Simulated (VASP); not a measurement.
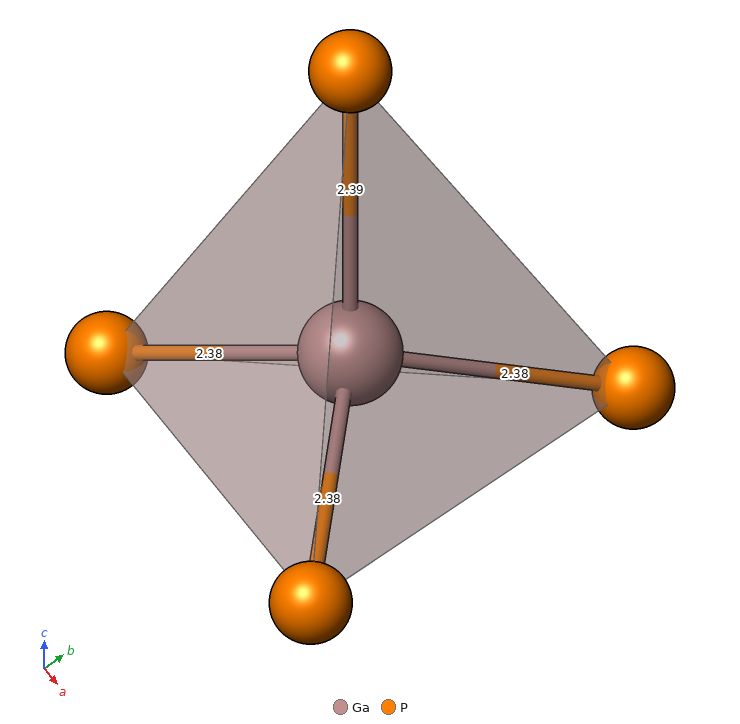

The GaP4 unit about Ga in GaP. Source: coordinates from a relaxation with VASP Kohn-Sham DFT of a periodic cell, PBE, VASP PAW PBE potentials, gw, light in VASP 6.6.1.

GaP, space group P6_3mc (No. 186), a = 3.877 Å, b = 3.877 Å, c = 6.391 Å, α = 90.00°, β = 90.00°, γ = 120.00°

```tsv
site	Wyckoff	x	y	z
Ga	2b	0.3333	0.6667	0.0001
P	2b	0.3333	0.6667	0.3739
```

Q: Compute the usual distortion measures of this polyhedron.

A: It is closest to the tetrahedron.

| measure | value |
| --- | --- |
| mean bond length | 2.382 Å |
| bond-length distortion index (Baur) | 0.002 |
| effective coordination number (Hoppe) | 4.00 |
| shape measure against the tetrahedron | 0.00 |
| shape measure against the see-saw | 9.69 |
| centre off the ligands' centroid by | 0.01 Å |
| polyhedral volume | 6.93 Å³ |
| quadratic elongation | 1.000 |
| bond-angle variance | 0.1 deg² |
| τ4 | 1.00 |

The PBE cell relaxation behind this (4 atoms in its input) needed 83 s of wall time on one MPI rank of Intel Xeon Platinum 8559C (Emerald Rapids). Command: `mpirun -np 1 vasp_std > vasp.out`. The host was shared with other jobs, which can slow a run.
